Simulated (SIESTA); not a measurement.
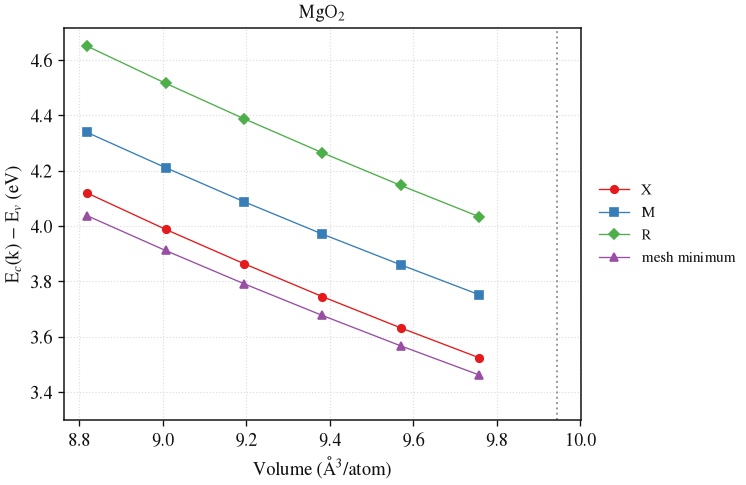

Lowest conduction level at each named k point, counted from the valence-band top at Γ, and the lowest one over the whole k mesh (the mesh minimum, which lies off these points). One run is left out (dotted line).

System: MgO₂, space group Pa-3, 12 atoms in the cell. The cell is scaled at fixed shape and fractional positions. Level of theory: LDA, PseudoDojo 0.4 standard (LDA files), no spin polarisation, no spin-orbit coupling, 4×4×4 k mesh, Fermi-Dirac smearing of 0.05 eV; code SIESTA.

```
      volume  X (eV)  M (eV)  R (eV)  mesh minimum (eV)
8.82 Å³/atom    4.12    4.34    4.65               4.04
9.01 Å³/atom    3.99    4.21    4.52               3.91
9.19 Å³/atom    3.86    4.09    4.39               3.79
9.38 Å³/atom    3.75    3.97    4.27               3.68
9.57 Å³/atom    3.63    3.86    4.15               3.57
9.76 Å³/atom    3.52    3.75    4.03               3.46
```

Estimate the values at 9.94 Å³/atom.

Answer. Fits through the other points against the logarithm of the volume give 3.41 eV at X, 3.64 eV at M, 3.91 eV at R and 3.35 eV at the mesh minimum (straight lines). The run itself gives 3.42, 3.65, 3.93 and 3.36 eV, within 0.02 eV of the estimates.

The basis of atomic orbitals isn't converged, which shifts gaps and empty levels. LDA, GGA and most meta-GGA functionals understate gaps. The cell is a database's computed one.

Run times: 7 timed runs behind this (LDA single point; inputs of 12 atoms) took 1.7 to 2 min of wall time each (median 1.9 min), on one thread of Arm Neoverse V2. Launch command of the longest: `siesta MgO2.fdf > MgO2.out 2>&1`. The hosts were shared with other jobs.
